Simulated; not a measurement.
**Two runs on Ir**

System: Ir (Fm-3m, 1 atom in the cell).
Method of run A: DFT PBE, scalar-relativistic, plane waves, PAW, no spin polarisation.

The structure derives from an entry of the Crystallography Open Database. Text and figures count atoms from 1; the logs count them from 0 in places.

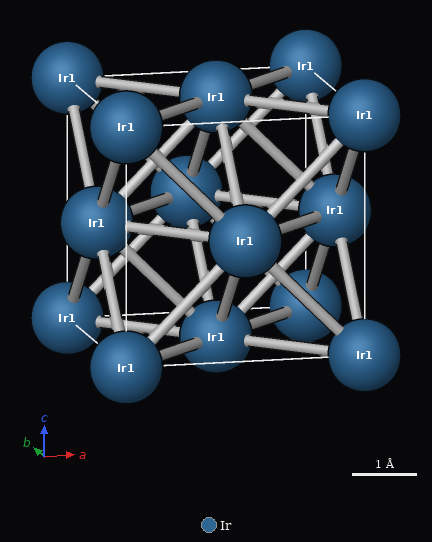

Fig. 1: The structure (ball-and-stick view of the cell 4 times as large as that of the calculation, set on its symmetry axes, seen slightly off an axis; atoms are numbered from 1 in the order of the input). Near neighbours in the crystal (not all of them lie inside the picture): Ir has 12 Ir at 2.74 Å.

## Input, run A
```yaml
crystal:
  lattice:
    - [0.0, 1.935328493, 1.935328493]
    - [1.935328493, 0.0, 1.935328493]
    - [1.935328493, 1.935328493, 0.0]
  atoms:
    - { symbol: Ir, position: [0.0, 0.0, 0.0] }
basis:
  ecutwfc: 420
kpoints:
  mp_grid: { grid: [30, 30, 30] }
hamiltonian:
  xc: pbe
scf:
  occupations: { method: gaussian, width: 0.15 }
output:
  forces: true
  stress: true
  eigenvalues: true
  write_density: true
  write_potential: true
  elf: true
  volumetric_format: npy
```

Launched with:
```bash
dft run input.yaml --threads 1 --pin off --max-ram 2560MiB --backend cpu --events-out ev --progress --plain --runs-dir out
```

Hardware: 1 thread of Intel Xeon @ 2.50GHz (Skylake/Cascade Lake), 32 GiB of memory available, shared host.

## Output, shortened to warnings, some set-up lines, iterations and results (run A)
```
Basis set: ecut = 420 eV, 283 PW (Γ), exchange–correlation on 40×40×40 points (8 copies of the dense FFT grid, shifted against one another)
Symmetry: 48 space group operations
k-points: 752 of 27000
Initial density: superposition of atomic densities (neutral atoms: chi_scale 0, normalization atom), corrected by the library's trained network
[...]
SCF iter   1: F=—  HF=-11935.313286 eV  |F-HF|=—  |Δ(HF+E_count)|=         —  Δρ=3.91e-3  dr2=2.81e-4  ethr=1.77e-3  ⟨swp⟩=5.0  Hψ=47314  notcnv=0
SCF iter   2: F=—  HF=-11935.313982 eV  |F-HF|=—  |Δ(HF+E_count)|=   6.96e-4  Δρ=2.03e-3  dr2=8.22e-5  ethr=1.65e-6  ⟨swp⟩=2.6  Hψ=20991  notcnv=0
SCF iter   3: F=—  HF=-11935.314295 eV  |F-HF|=—  |Δ(HF+E_count)|=   3.13e-4  Δρ=4.43e-4  dr2=2.77e-5  ethr=4.83e-7  ⟨swp⟩=2.0  Hψ=13078  notcnv=0
SCF iter   4: F=—  HF=-11935.314286 eV  |F-HF|=—  |Δ(HF+E_count)|=   8.98e-6  Δρ=1.10e-4  dr2=1.48e-6  ethr=1.63e-7  ⟨swp⟩=2.4  Hψ=13275  notcnv=0
SCF iter   5: F=—  HF=-11935.314285 eV  |F-HF|=—  |Δ(HF+E_count)|=   4.50e-7  Δρ=3.54e-5  dr2=1.19e-7  ethr=8.71e-9  ⟨swp⟩=2.3  Hψ=12426  notcnv=0
SCF iter   6: F=-11935.314285 eV  HF=-11935.314285 eV  |F-HF|=4.98e-10  |Δ(HF+E_count)|=   2.73e-8  Δρ=2.37e-6  dr2=6.85e-10  ethr=5.88e-10  ⟨swp⟩=7.8  Hψ=48412  notcnv=0
SCF 1 converged in 6 iterations: F = -11935.314285 eV  dr2 = 6.85e-10
SCF converged after 6 iterations
Free energy (F): -11935.314285 eV
Harris-Foulkes:  -11935.314285 eV  (|F-HF|=4.98e-10)
Internal energy: -11935.303383 eV  (E = F + TS)
E sigma→0 (E₀):  -11935.308834 eV
Entropy (-TS):   -0.010903 eV (-10.903 meV/atom)
Fermi energy:    25.030827 eV
--- Per-component energies (eV) ---
  E_band       = -93.850619
  E_kinetic    = 622.427480
  E_local      = -1091.696512  (includes V_loc(G=0)·N_el)
  E_nonlocal   = 72.521474
  E_hartree    = 417.289045
  E_xc         = -267.837713
  E_vxc        = -299.923672  (∫ρ·V_xc dr)
  E_paw        = -9223.323265  (= ΣΔE_a)
  E_vpaw       = -231.758521  (= ΣTr[D̂ρ^β])
  E_aug_tail   = 0.000054  (compensation charges beyond the density's cutoff)
  E_ewald      = -2464.683945
  E_smearing   = -0.010903  (= −TS)
  E_closure    = -0.000000  (closes the sum)
  Σ components = -11935.314285   (vs F -11935.314285, Δ=0.00e0)
--- Forces (eV/Å), atoms counted from 1 ---
  atom   1  Ir    -0.00000000     0.00000000     0.00000000
  max |Σ_I F_I| component: 1.56e-31 eV/Å
--- Stress (GPa, compression-positive) ---
        0.061635       0.000000       0.000000
       -0.000000       0.061635      -0.000000
        0.000000      -0.000000       0.061635
  P = ⅓ Tr σ = 0.0616 GPa (0.616 kbar)
```

The input of run B differs as follows (lines with − go, lines with + come):
```diff
-  mp_grid: { grid: [30, 30, 30] }
+  mp_grid: { grid: [26, 26, 26] }
```

How does run B compare with run A?

The free energy of run B is 1.7 meV per atom lower, which measures how much it depends on this numerical setting. The number of SCF iterations is the same. The irreducible k-points go from 752 to 511. On the same kind of shared host run B took about 0.69 times as long.

## Output, shortened to warnings, some set-up lines, iterations and results (run B)
```
Basis set: ecut = 420 eV, 283 PW (Γ), exchange–correlation on 40×40×40 points (8 copies of the dense FFT grid, shifted against one another)
Symmetry: 48 space group operations
k-points: 511 of 17576
Initial density: superposition of atomic densities (neutral atoms: chi_scale 0, normalization atom), corrected by the library's trained network
[...]
SCF iter   1: F=—  HF=-11935.314941 eV  |F-HF|=—  |Δ(HF+E_count)|=         —  Δρ=3.91e-3  dr2=2.81e-4  ethr=1.77e-3  ⟨swp⟩=5.0  Hψ=32130  notcnv=0
SCF iter   2: F=—  HF=-11935.315673 eV  |F-HF|=—  |Δ(HF+E_count)|=   7.32e-4  Δρ=2.03e-3  dr2=8.21e-5  ethr=1.65e-6  ⟨swp⟩=2.6  Hψ=14182  notcnv=0
SCF iter   3: F=—  HF=-11935.315986 eV  |F-HF|=—  |Δ(HF+E_count)|=   3.13e-4  Δρ=4.24e-4  dr2=2.55e-5  ethr=4.83e-7  ⟨swp⟩=2.0  Hψ=8858  notcnv=0
SCF iter   4: F=—  HF=-11935.315977 eV  |F-HF|=—  |Δ(HF+E_count)|=   8.35e-6  Δρ=1.09e-4  dr2=1.45e-6  ethr=1.50e-7  ⟨swp⟩=2.4  Hψ=9052  notcnv=0
SCF iter   5: F=—  HF=-11935.315977 eV  |F-HF|=—  |Δ(HF+E_count)|=   4.38e-7  Δρ=3.44e-5  dr2=1.11e-7  ethr=8.50e-9  ⟨swp⟩=2.3  Hψ=8475  notcnv=0
SCF iter   6: F=-11935.315977 eV  HF=-11935.315977 eV  |F-HF|=4.31e-10  |Δ(HF+E_count)|=   2.49e-8  Δρ=2.24e-6  dr2=6.02e-10  ethr=5.88e-10  ⟨swp⟩=7.8  Hψ=32810  notcnv=0
SCF 1 converged in 6 iterations: F = -11935.315977 eV  dr2 = 6.02e-10
SCF converged after 6 iterations
Free energy (F): -11935.315977 eV
Harris-Foulkes:  -11935.315977 eV  (|F-HF|=4.31e-10)
Internal energy: -11935.306306 eV  (E = F + TS)
E sigma→0 (E₀):  -11935.311142 eV
Entropy (-TS):   -0.009670 eV (-9.670 meV/atom)
Fermi energy:    25.024440 eV
--- Per-component energies (eV) ---
  E_band       = -93.857148
  E_kinetic    = 622.421915
  E_local      = -1091.690554  (includes V_loc(G=0)·N_el)
  E_nonlocal   = 72.520769
  E_hartree    = 417.285457
  E_xc         = -267.837608
  E_vxc        = -299.923592  (∫ρ·V_xc dr)
  E_paw        = -9223.322394  (= ΣΔE_a)
  E_vpaw       = -231.757564  (= ΣTr[D̂ρ^β])
  E_aug_tail   = 0.000054  (compensation charges beyond the density's cutoff)
  E_ewald      = -2464.683945
  E_smearing   = -0.009670  (= −TS)
  E_closure    = 0.000000  (closes the sum)
  Σ components = -11935.315977   (vs F -11935.315977, Δ=0.00e0)
--- Forces (eV/Å), atoms counted from 1 ---
  atom   1  Ir    -0.00000000     0.00000000     0.00000000
  max |Σ_I F_I| component: 3.29e-32 eV/Å
--- Stress (GPa, compression-positive) ---
        0.020408       0.000000       0.000000
        0.000000       0.020408       0.000000
        0.000000       0.000000       0.020408
  P = ⅓ Tr σ = 0.0204 GPa (0.204 kbar)
```

## The two runs side by side

```csv
quantity,run A,run B
outcome,converged,converged
free energy per atom (eV),−11935.3143,−11935.3160
"energy per atom, smearing taken to zero (eV)",−11935.3088,−11935.3111
gap on the mesh (eV),0.00,0.00
pressure (GPa),0.06,0.02
largest force (eV/Å),0.000,0.000
SCF iterations,6,6
irreducible k-points,752,511
plane waves at Γ,283,283
wall time (shared host),9.4 s,6.5 s
```

For both runs: Spin–orbit coupling is left out, which matters for Ir.
